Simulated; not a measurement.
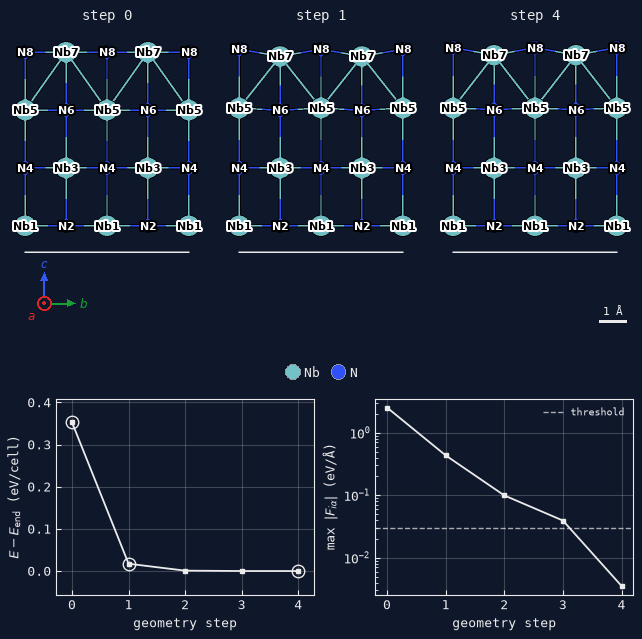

Frames of a constrained relaxation of a slab of composition NbN (cut from the Fm-3m phase), marked on the history of the run. A ball-and-stick model of the 2 × 2 repeat of the cell, outlined in the plane, without the vacuum, seen along the a axis.

Case: clean slab, lower half held. The slab is the (1 0 0) face of NbN. 4 atoms are held fixed.

Computed with DFT PBEsol, scalar-relativistic, plane waves, PAW.

Input file:
```yaml
crystal:
  lattice:
    - [3.0974787953, 0.0, 0.0]
    - [0.0, 3.0974787953, 0.0]
    - [0.0, 0.0, 23.5707447823]
  atoms:
    - { symbol: Nb, position: [0.0, 0.0, 0.3606165218] }
    - { symbol: "N", position: [0.5, 0.5, 0.3606165218] }
    - { symbol: Nb, position: [0.5, 0.5, 0.4535388406] }
    - { symbol: "N", position: [0.0, 0.0, 0.4535388406] }
    - { symbol: Nb, position: [0.0, 0.0, 0.5464611594] }
    - { symbol: "N", position: [0.5, 0.5, 0.5464611594] }
    - { symbol: Nb, position: [0.5, 0.5, 0.6393834782] }
    - { symbol: "N", position: [0.0, 0.0, 0.6393834782] }
basis:
  ecutwfc: 420
kpoints:
  mp_grid: { grid: [9, 9, 1] }
hamiltonian:
  xc: pbesol
scf:
  occupations: { method: gaussian, width: 0.1 }
output:
  forces: true
  eigenvalues: true
  write_density: true
  write_potential: true
  elf: true
  volumetric_format: npy
relax:
  adjacent_minimum: "off"
  f_tol: 0.03
  max_steps: 70
  constraints: [{ sites: [0, 1, 2, 3] }]
efield:
  axis: 3
  dipole_correction: true
  ramp_width: 0.04
```

Command:
```bash
dft run input.yaml --threads 2 --pin off --max-ram 5120MiB --backend cpu --events-out ev --progress --plain --runs-dir out
```

**What happens along the run?**

The atom that moves furthest is N8 (0.18 Å along the normal (+c)). By element the largest moves are N 0.18 Å, Nb 0.11 Å. The cell doesn't change. Among the contacts that change: Nb5–Nb7 3.097 → 2.965 Å, N6–Nb7 2.190 → 2.058 Å, Nb5–N8 2.190 → 2.287 Å, N4–Nb5 2.190 → 2.270 Å. Bond angles that change, for instance: Nb7–N8–Nb7 180.0° → 165.0°, Nb5–N8–Nb7 90.0° → 82.5°, Nb5–N6–Nb5 180.0° → 176.9°. After 4 geometry steps the energy has fallen by 0.353 eV per cell of the calculation. The largest force component left free by the constraints goes from 2.5 to 0.0035 eV/Å. From step 0 to 1: Nb7 moves most (0.16 Å), energy −0.335 eV per cell of the calculation. From step 1 to 4: N8 moves most (0.06 Å), energy −17.4 meV per cell of the calculation.

```
step  E − E(0), meV/atom  largest force component, eV/Å
   0                0.00                         2.5335
   1              -41.91                         0.4347
   2              -43.96                         0.0993
   3              -44.07                         0.0393
   4              -44.08                         0.0035
```

Cost: a run of the PBEsol relaxation behind this (8 atoms in its input) needed 20 s of wall time on 2 threads of Intel Xeon 6975P-C (Granite Rapids), with a peak memory of 0.55 GiB. The host was shared, so the time is rough. The program was a development build.
